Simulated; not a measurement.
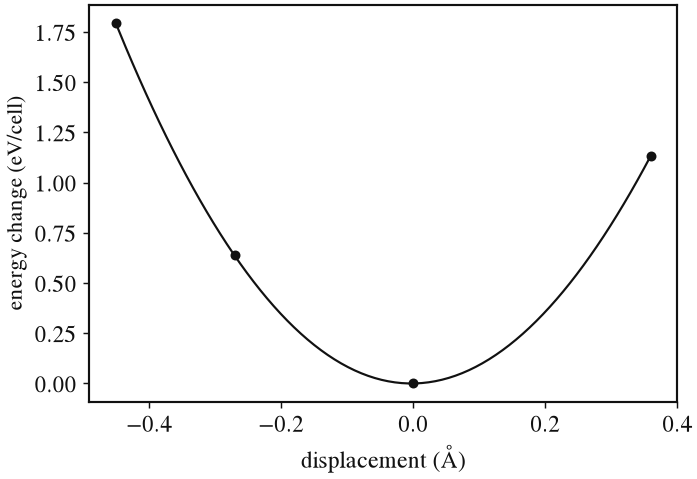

Plotted: energy change against displacement for W, space group Im-3m (No. 229).

Structure:
```
CELL_PARAMETERS angstrom
-3.15436 -3.15436 3.15436
-3.15436 3.15436 -3.15436
3.15436 -3.15436 -3.15436
ATOMIC_POSITIONS crystal
W 0.50000 0.50000 0.50000
W 0.00000 0.50000 0.50000
W 0.50000 0.00000 0.50000
W 0.00000 0.00000 0.50000
W 0.50000 0.50000 0.00000
W 0.00000 0.50000 0.00000
W 0.50000 0.00000 0.00000
W 0.00000 0.00000 0.00000
```

Method: one atom of a crystal moved along a line, all else fixed, by plane-wave density functional theory with PAW datasets, free energies less that of the undisturbed cell, pressure positive in compression; scalar-relativistic. Level: PBEsol, no spin polarisation.

wave cutoff 420 eV; k mesh 14×14×14; occupations Gaussian; smearing width 0.15 eV; k shift (0, 0, 0) (mesh steps); start relaxed; moved atom 1; direction (0.5774, 0.5774, −0.5774) (Cartesian unit vector).

From this curve and the settings, what does the calculation give for the force along the direction (sum over moved atoms) and pressure at the same points?

The force along the direction (sum over moved atoms) falls from 8.4 eV/Å at displacement −0.45 Å to −6.4 eV/Å at 0.36 Å, and changes sign near 0.00 Å. The pressure goes from 7.436 GPa at displacement −0.45 Å to 4.697 GPa at 0.36 Å, not monotonically, with a low of −0.083 GPa at 0.00 Å.

```csv
displacement (Å),force along the direction (sum over moved atoms) (eV/Å),pressure (GPa)
-0.45,8.4,7.436
-0.27,4.7,2.611
0.00,0.0,-0.083
0.36,-6.4,4.697
```

Cost: 4 of the runs behind this (PBEsol single point; inputs of 8 atoms) needed 18 to 73 s of wall time each, on one thread of Intel Xeon 6975P-C (Granite Rapids). Launch command: `dft run input.yaml --threads 1 --pin off --max-ram 2560MiB --backend cpu --events-out ev --progress --plain --runs-dir out`. The hosts were shared, and the program was a development build.
